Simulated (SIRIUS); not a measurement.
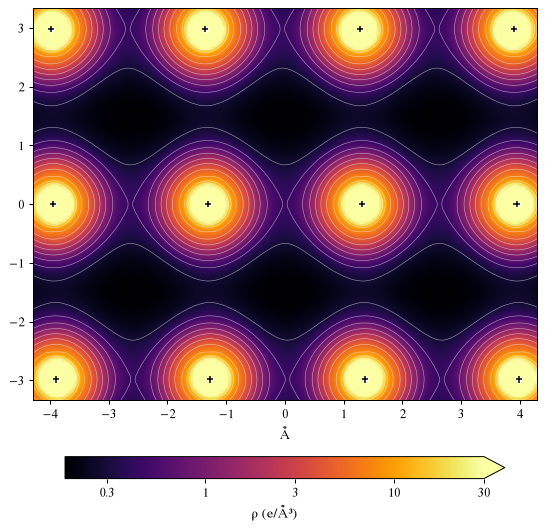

The electron density on a plane through atoms (crosses mark nuclei in the plane).

Theory: SIRIUS 7.12.0, Kohn-Sham DFT of a periodic cell, PBE, all-electron FP-LAPW.

Candidates:
A. Mo, a = 2.63 Å, b = 2.79 Å, c = 2.84 Å, α = 64.03°, β = 64.98°, γ = 65.39°. Space group P-1.
B. GaSe, a = 3.74 Å, b = 3.74 Å, c = 15.92 Å, α = 90.00°, β = 90.00°, γ = 120.00°. Space group P6₃/mmc; not relaxed (largest force 1.2 eV/Å).
C. Ta, a = 3.30 Å, b = 3.30 Å, c = 3.30 Å, α = 90.00°, β = 90.00°, γ = 90.00°. Space group Im-3m.

Which system is this?

Candidate A: Mo on the (011) plane of the conventional cell, which holds Mo. Mo–Mo (2.63 Å): the density is about 0.45 e/Å³ at the midpoint.

Wall-clock times: PBE single point, 1.7 min; PBE band structure (2 runs), 44 s to 37 min each. They ran on one thread of Arm Neoverse V1 or Arm Neoverse V2. This isn't a like-for-like benchmark. The hosts were shared, so the times are rough.
